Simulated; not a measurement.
Given this structure:

```
Ga Ni
1.0
     3.87653    0.00000    0.00000
    -1.93827    3.35717    0.00000
     0.00000    0.00000    4.71950
Ga Ni
3 2
Direct
  0.00000 0.00000 0.00000
  0.33333 0.66667 0.63976
  0.66667 0.33333 0.36024
  0.33333 0.66667 0.14421
  0.66667 0.33333 0.85579
```

**Describe what this structure looks like.**

The solid is Ga$_{3}$Ni$_{2}$. The symmetry is that of P-3m1 (No. 164), on a primitive hexagonal lattice. Cell content: 3 Ga, 2 Ni, that is 1 formula unit.

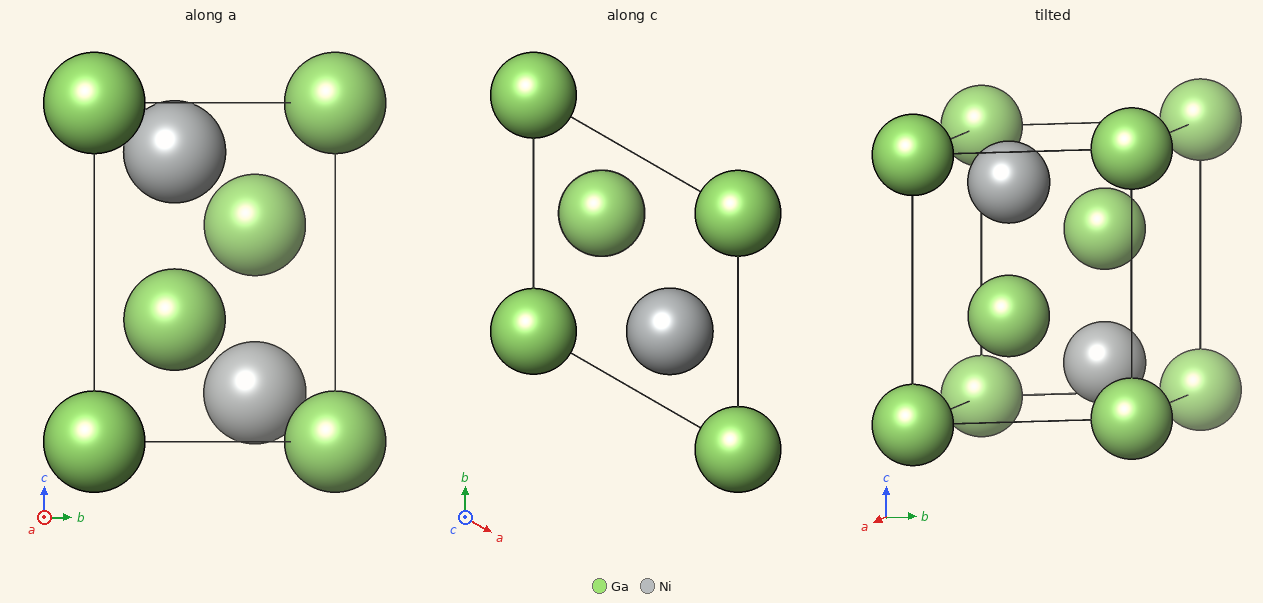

Drawn in the spheres-only manner and seen along the a axis, along the c axis and slightly off an axis. The conventional unit cell is drawn as a box. Colours: gallium green, nickel light grey.

Starting structure: a structure based on an entry of the Crystallography Open Database. It was relaxed at fixed volume with DFT PBEsol, scalar-relativistic, plane waves, PAW.

At this level of theory the run's own cell isn't at rest (compressed, at 17 GPa), so its distances can differ from those at equilibrium, the more so the softer the solid.

Cost: the PBEsol fixed-volume relaxation behind this (5 atoms in its input) took 2.6 min of wall time on one thread of Arm Neoverse N1, with a peak memory of 0.56 GiB. The host was shared with other jobs. The program was a development build.
